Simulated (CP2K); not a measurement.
**A series of single points on TaN**

System: TaN (2 atoms in the cell).
Method: Kohn-Sham DFT of a periodic cell, PBE, GTH-PBE with UZH-TZVP basis, no spin polarisation (CP2K 2026.2).

The 6 runs differ only in the geometry, by an even scaling of the cell at fixed fractional positions. The structure derives from a Materials Project entry.

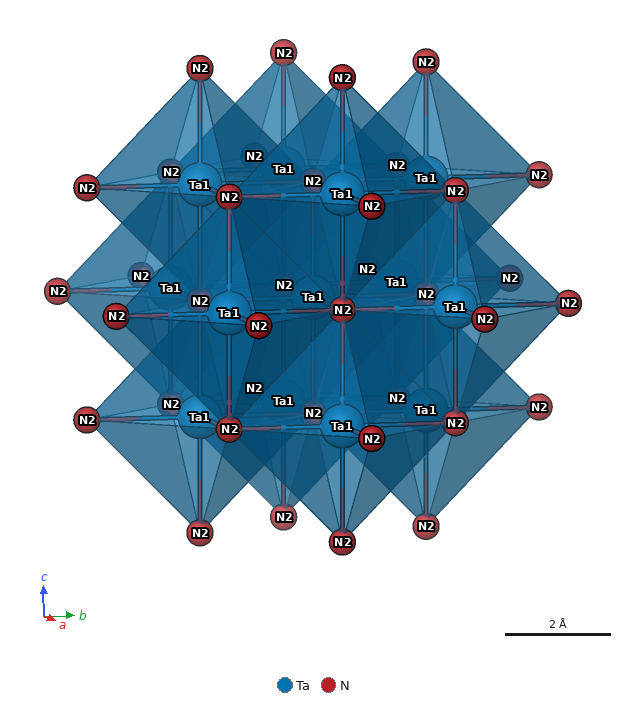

Figure 1. The structure of run 4 (polyhedral view of the cell 4 times as large as that of the calculation, set on its symmetry axes, seen slightly off an axis; polyhedra are completed across the faces of the cell; atoms are numbered from 1 in the order of the input). An atom can appear more than once, as a periodic image.

## Input of run 4
```
&GLOBAL
  PROJECT tan_eos
  RUN_TYPE ENERGY_FORCE
  PRINT_LEVEL LOW
&END GLOBAL
&FORCE_EVAL
  METHOD QS
  STRESS_TENSOR ANALYTICAL
  &DFT
    BASIS_SET_FILE_NAME BASIS_MOLOPT_UZH
    POTENTIAL_FILE_NAME POTENTIAL_UZH
    WFN_RESTART_FILE_NAME previous-RESTART.kp
    &MGRID
      CUTOFF 450
      REL_CUTOFF 60
      NGRIDS 5
    &END MGRID
    &QS
      METHOD GPW
      EPS_DEFAULT 1.0E-10
    &END QS
    &KPOINTS
      SCHEME MONKHORST-PACK 10 10 10
      GAMMA_CENTERED T
      SYMMETRY T
      SYMMETRY_BACKEND SPGLIB
    &END KPOINTS
    &SCF
      SCF_GUESS RESTART
      EPS_SCF 1.0E-6
      MAX_SCF 100
      ADDED_MOS 13
      CHOLESKY OFF
      EPS_EIGVAL 1.0E-7
      &DIAGONALIZATION ON
        ALGORITHM STANDARD
      &END DIAGONALIZATION
      &MIXING ON
        METHOD BROYDEN_MIXING
        ALPHA 0.4
        BETA 1.5
        NBUFFER 8
      &END MIXING
      &SMEAR ON
        METHOD FERMI_DIRAC
        ELECTRONIC_TEMPERATURE [K] 580.226
      &END SMEAR
    &END SCF
    &XC
      &XC_FUNCTIONAL
        &GGA_X_PBE
        &END GGA_X_PBE
        &GGA_C_PBE
        &END GGA_C_PBE
      &END XC_FUNCTIONAL
    &END XC
    &PRINT
      &KPOINTS ON
      &END KPOINTS
      &MULLIKEN ON
      &END MULLIKEN
      &MO ON
        ENERGIES T
        OCCUPATION_NUMBERS T
        &EACH
          QS_SCF 0
        &END EACH
        ADD_LAST NUMERIC
      &END MO
    &END PRINT
  &END DFT
  &SUBSYS
    &CELL
      A 3.1479940643 0.0000000000 0.0000000000
      B 1.5739970321 2.7262428306 0.0000000000
      C 1.5739970321 0.9087476102 2.5703263902
      PERIODIC XYZ
    &END CELL
    &COORD
      SCALED
      Ta  0.5000000000 0.5000000000 0.5000000000
      N   0.0000000000 0.0000000000 0.0000000000
    &END COORD
    &KIND Ta
      BASIS_SET TZVP-MOLOPT-PBE-GTH-q13
      POTENTIAL GTH-PBE-q13
    &END KIND
    &KIND N
      BASIS_SET TZVP-MOLOPT-PBE-GTH-q5
      POTENTIAL GTH-PBE-q5
    &END KIND
    &PRINT
      &ATOMIC_COORDINATES ON
      &END ATOMIC_COORDINATES
      &CELL ON
      &END CELL
    &END PRINT
  &END SUBSYS
  &PRINT
    &FORCES ON
    &END FORCES
    &STRESS_TENSOR ON
    &END STRESS_TENSOR
  &END PRINT
&END FORCE_EVAL
```

Command:
```bash
OMP_NUM_THREADS=1 cp2k.psmp -i tan_eos.inp -o tan_eos.out
```

Lattice vectors (Å) and fractional positions of run 4:
```
   3.147994    0.000000    0.000000
   1.573997    2.726243    0.000000
   1.573997    0.908748    2.570326
Ta  0.500000  0.500000  0.500000
N   0.000000  0.000000  0.000000
```

Run 2 differs from it as follows:
```diff
-      A 3.1479940643 0.0000000000 0.0000000000
-      B 1.5739970321 2.7262428306 0.0000000000
-      C 1.5739970321 0.9087476102 2.5703263902
+      A 3.0850172155 0.0000000000 0.0000000000
+      B 1.5425086077 2.6717032797 0.0000000000
+      C 1.5425086077 0.8905677599 2.5189060085
```

## Results, with one run withheld

```tsv
run	volume per atom (Å³)	free energy per atom, from the lowest run given (meV)	pressure (GPa)
1	10.164	21.53	15.86
2	10.381	?	?
3	10.597	0.00	0.64
4	11.030	15.44	−11.60
5	11.246	34.67	−16.79
6	11.462	60.53	−21.44
```

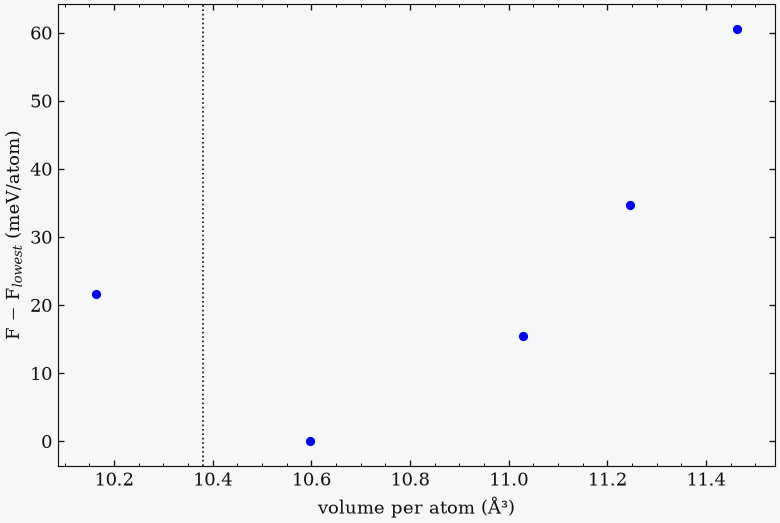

Figure 2. Free energy per atom of the runs given; the dotted line marks run 2.

What should run 2 give?

A cubic polynomial in V^(−2/3) (the Birch–Murnaghan form), fitted to the 5 runs given, misses them by under 0.01 meV per atom. With x = V^(−2/3) − 0.20363 Å⁻², it reads F = 6.5192 − 3875.4 x + 5.7091e+05 x² + 4.3788e+05 x³ (meV per atom). At run 2 it gives 5.60 meV per atom, and the run itself gives 5.64. The slope of the fit gives a pressure −dF/dV of 7.81 GPa there, and the run prints 7.84 GPa. The fit has its minimum at 10.617 Å³ per atom, where V d²F/dV² gives 331 GPa: the bulk modulus at this level, since symmetry fixes the shape and the positions.

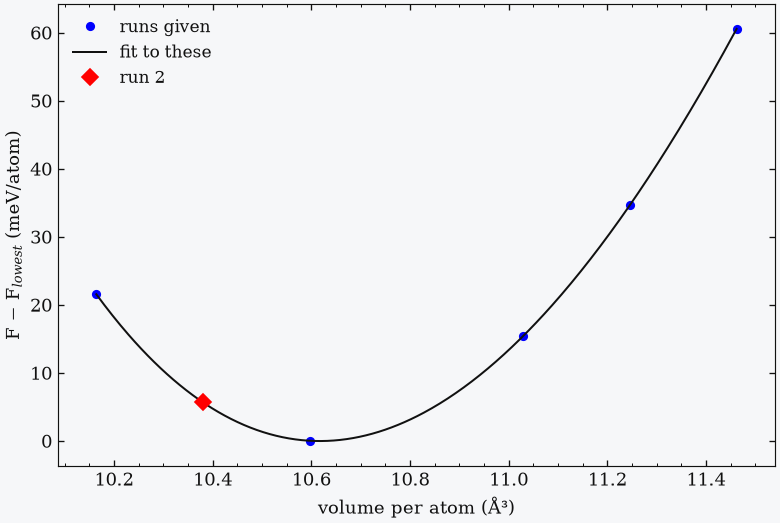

Figure 3. The fit and the withheld run.

## Some lines of the output (run 2)
```
[...]
 CELL_REF| Volume [angstrom^3]:                                        20.761455
                        Smear method:                                FERMI_DIRAC
  Step     Update method      Time    Convergence         Total energy    Change
  Fermi energy:                                                 0.62150297826244
  Total energy:                                               -68.19966762349583
  Total energy (extrapolated to T->0):                        -68.19957712953172
 MO| E(Fermi):            0.621503 a.u.         16.911956 eV
 MO| Band gap:            0.177609 a.u.          4.832975 eV
 MO| Band gap:            0.231137 a.u.          6.289571 eV
 MO| Band gap:            0.252178 a.u.          6.862112 eV
 MO| Band gap:            0.255856 a.u.          6.962189 eV
 MO| Band gap:            0.219157 a.u.          5.963568 eV
 MO| Band gap:            0.189528 a.u.          5.157312 eV
 MO| Band gap:            0.226291 a.u.          6.157701 eV
```

Notes: Spin–orbit coupling is left out, which matters for Ta.

Run times: 6 timed runs behind this (PBE single point; inputs of 2 atoms) took 73 s to 2.4 min of wall time each (median 96 s), on one thread of Arm Neoverse V2. The hosts were shared, so the times are rough.
